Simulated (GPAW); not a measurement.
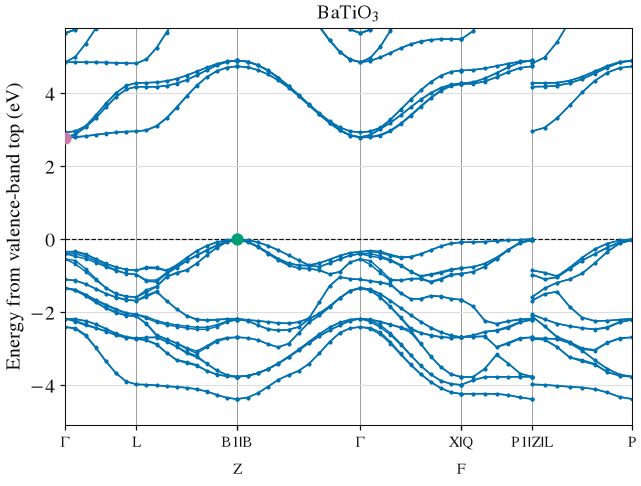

Band structure of BaTiO3, space group R3m, 5 atoms in the primitive cell (a = 5.655 Å, c = 6.955 Å (hexagonal axes)). GPAW; r2SCAN, GPAW PAW data sets (gpaw-data 1.2.1), spin-orbit coupling, no magnetisation, 4×4×4 k mesh, 800 eV cutoff, Fermi-Dirac smearing of 0.05 eV. Energies are counted from the top of the valence band.

A semiconductor. The gap along this path is 2.78 eV and indirect, from the valence-band top at B1 to the conduction-band bottom at Γ; the smallest direct gap is 3.10 eV, between Γ and X. At F the top valence band lies only 0.09 eV lower. The top valence band spans 1.0 eV and the lowest conduction band 2.0 eV. The direct gaps are 4.74 eV at P, 4.33 eV at F and 3.81 eV at L.

The k mesh is coarse. Spin-orbit coupling was added after a scalar SCF, so levels and gaps hold it while energy, forces, pressure and moments don't. This program's spin-orbit splittings come out too wide for heavy elements. The PAW data sets were made with another functional. LDA, GGA and most meta-GGA functionals understate gaps. The cell is at 3 GPa in this functional. In reduced coordinates of the cell that was run, L is (0.5, 0, 0), B1 is (0.5, 0.497, −0.497), B is (0.503, 0.5, 0.497), Z is (0.5, 0.5, 0.5), X is (0.499, 0, −0.499), Q is (0.501, 0.499, 0), F is (0.5, 0.5, 0), P1 is (0.501, 0.501, 0.497) and P is (0.503, 0.499, 0.499).

The r2SCAN band structure behind this (5 atoms in its input) needed 10 min of wall time on one thread of Intel Xeon Platinum 8175M (Skylake/Cascade Lake). The host was shared, so the time is rough.
